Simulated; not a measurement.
Mg8CuO8 (cell charge +1, with a compensating background) (cell with a defect)

Input file:

```
crystal:
  lattice:
    - [0.0, 4.282, 4.282]
    - [4.282, 0.0, 4.282]
    - [4.282, 4.282, 0.0]
  atoms:
    - { symbol: Mg, position: [0.0, 0.0, 0.0] }
    - { symbol: O, position: [0.25, 0.25, 0.25] }
    - { symbol: Mg, position: [0.0, 0.0, 0.5] }
    - { symbol: O, position: [0.25, 0.25, 0.75] }
    - { symbol: Mg, position: [0.0, 0.5, 0.0] }
    - { symbol: O, position: [0.25, 0.75, 0.25] }
    - { symbol: Mg, position: [0.0, 0.5, 0.5] }
    - { symbol: O, position: [0.25, 0.75, 0.75] }
    - { symbol: Mg, position: [0.5, 0.0, 0.0] }
    - { symbol: O, position: [0.75, 0.25, 0.25] }
    - { symbol: Mg, position: [0.5, 0.0, 0.5] }
    - { symbol: O, position: [0.75, 0.25, 0.75] }
    - { symbol: Mg, position: [0.5, 0.5, 0.0] }
    - { symbol: O, position: [0.75, 0.75, 0.25] }
    - { symbol: Mg, position: [0.5, 0.5, 0.5] }
    - { symbol: O, position: [0.75, 0.75, 0.75] }
    - { symbol: Cu, position: [0.6279878, 0.625216, 0.1299514] }
total_charge: 1
basis:
  ecutwfc: 420.0
kpoints:
  mp_grid: { grid: [3, 3, 3] }
hamiltonian:
  xc: pbe
  dispersion: d3bj
  pseudopotentials: { kind: paw, paw: { folder: soft_1 } }
scf:
  occupations: { method: gaussian, width: 0.02 }
  lower_state_search: "off"
relax:
  f_tol: 0.03
  max_steps: 60
  adjacent_minimum: "off"
output:
  write_density: true
  write_potential: true
  elf: true
  volumetric_format: npy
```

Command:

```sh
dft run input.yaml --threads 2 --pin off --max-ram 5120MiB --backend cpu --events-out ev --progress --plain --runs-dir out
```

The fields are those of the run's last geometry, not of the input's.

Computed without spin polarisation; PAW files of the earlier set (soft_1).

The calculation used DFT PBE-D3(BJ), scalar-relativistic, plane waves, PAW.

Question: What will maps of the valence pseudo-density and electron localisation function show?

Answer: Cu–O (1.95 Å): ρ is about 0.64 e/Å³ halfway; the ELF peaks at about 0.80 in the valence shell of O, 0.6 Å from its nucleus, and is about 0.20 at the midpoint: no shared electron pair shows on this line.
Mg–O (2.01 Å): the density is about 0.42 e/Å³ at the midpoint; the ELF peaks at about 0.80 in the valence shell of O, 0.6 Å from its nucleus, and is about 0.35 at the midpoint; an ionic contact with no shared pair.
Mg–O (2.07 Å): ρ at the midpoint is about 0.35 e/Å³; the ELF peaks at about 0.85 in the valence shell of O, 0.6 Å from its nucleus, and is about 0.35 at the midpoint (a largely ionic contact).
Mg–O (2.15 Å): ρ at the midpoint is about 0.29 e/Å³; the ELF peaks at about 0.85 in the valence shell of O, 0.6 Å from its nucleus, and is about 0.35 at the midpoint: a closed-shell, largely ionic contact.

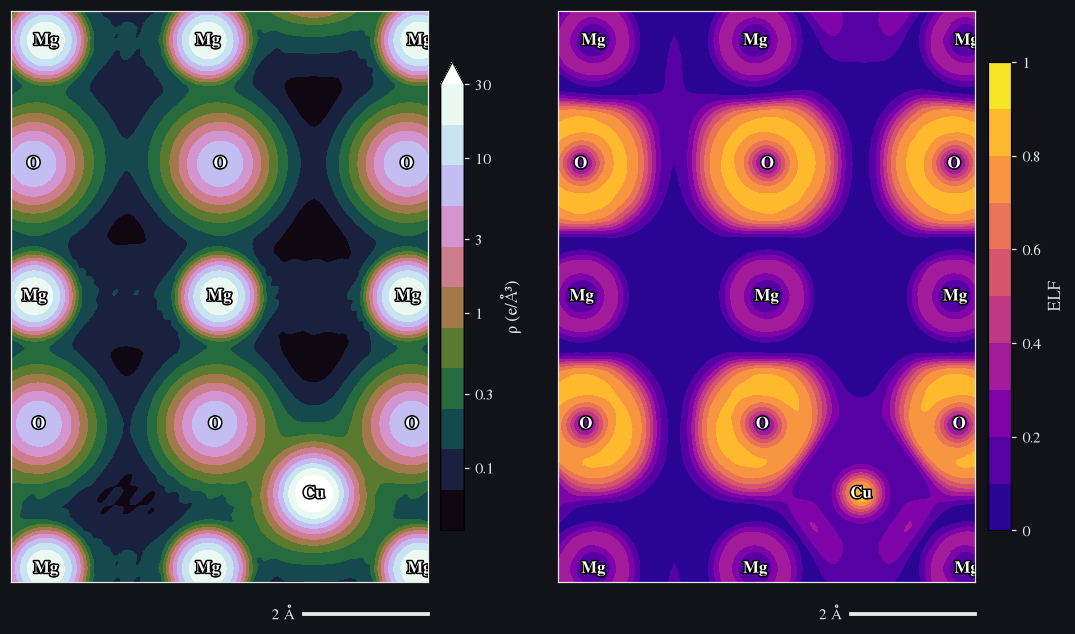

Computed valence pseudo-density and electron localisation function on the (011̄) plane of the calculation cell, in this order. 

The density is the valence pseudo-density of a PAW calculation; it isn't the true density close to the nuclei.

Timing: the PBE-D3(BJ) relaxation behind this (17 atoms in its input) took 43 s on 2 threads of Intel Xeon 6975P-C (Granite Rapids), with a peak memory of 0.66 GiB. The host was shared, and the program was a development build.
